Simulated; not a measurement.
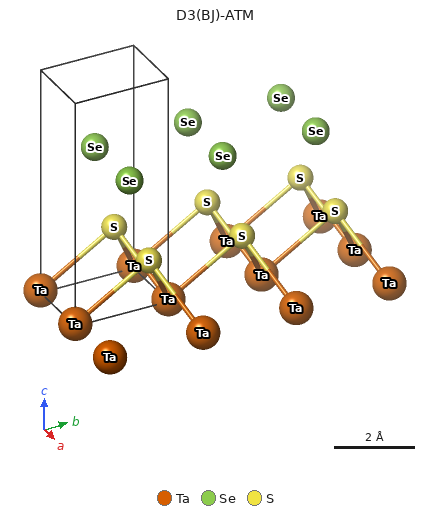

Solid TaSeS (set up in P3m1), relaxed (cell and atoms) with several dispersion corrections. The picture shows the result with D3(BJ)-ATM. The picture is a ball-and-stick view of the cell of the calculation, repeated 2 × 3 × 1 with one cell outlined, seen slightly off an axis.

Computed with an electronic-structure code: PBEsol, built-in PAW. Settings: plane-wave cutoff 420 eV; k-point mesh 9 × 9 × 4; occupations fermi-dirac; smearing width 0.05 eV; no spin polarisation; cell and atoms relaxed; force threshold 0.01 eV/Å.

```tsv
dispersion correction	volume (Å³/atom)	a (Å)	c (Å)
D4	?	?	?
D3(BJ)-ATM	18.611	3.330	5.813
none	20.060	3.373	6.109
D3(BJ)	18.437	3.324	5.782
```

**One row is withheld. What does the calculation give there?**

With D4 the volume falls between D3(BJ)-ATM (18.611) and none (20.060). The calculation gives 19.170 Å³/atom (a = 3.349 Å, c = 5.921 Å). In order of volume: D3(BJ) < D3(BJ)-ATM < D4 < none; the spread is 8.8 %.

Limits of the set-up: without a dispersion correction the spacing of layers or molecules that only dispersion holds together is unreliable.

Cost: 4 timed runs behind this (inputs of 3 atoms) took 48 to 58 s of wall time each, on 2 threads of Intel Xeon at 2.5 GHz (Skylake/Cascade Lake). Of these: PBEsol cell relaxation, 48 s; PBEsol+D3(BJ) cell relaxation, 58 s. The times give a sense of scale, and aren't a controlled comparison. The hosts were shared, so the times are rough. The program was a development build.
